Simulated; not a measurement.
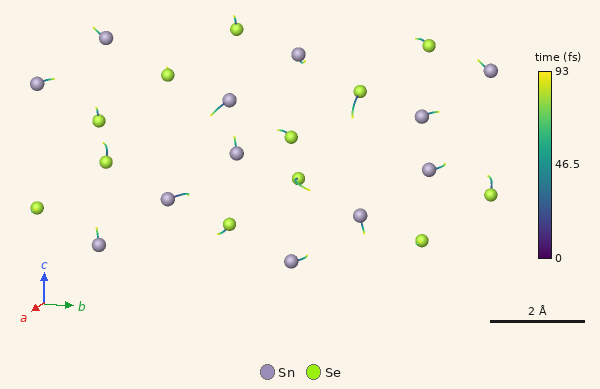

First-principles dynamics of a 16-atom cell of SnSe (set up in P4/nmm), 93 fs long. Lines trace each atom's path, coloured by time; spheres stand at the starting positions. Seen slightly off an axis in the simulation cell, with the vacuum cut short.

Computed with an electronic-structure code, DFT PBE+D3(BJ), scalar-relativistic, plane waves, PAW. Settings: plane-wave cutoff 420 eV; k-point mesh 2 × 2 × 1; Fermi-Dirac smearing 0.155 eV; volume 1.06 times that of the reference cell; Nosé-Hoover thermostat (NVT); set temperature 1800 K; time step 3 fs.

Q: What do the traces tell about the motion?

A: Root-mean-square distances from the starting positions over the second half, with the common drift of all atoms taken out: Se 0.44 Å, Sn 0.36 Å. The run lasts only 93 fs, too short to tell vibration from diffusion.

The run took 81 s on 4 threads of Intel(R) Xeon(R) 6975P-C (Granite Rapids), with other jobs on the host, peak memory 1.7 GiB.
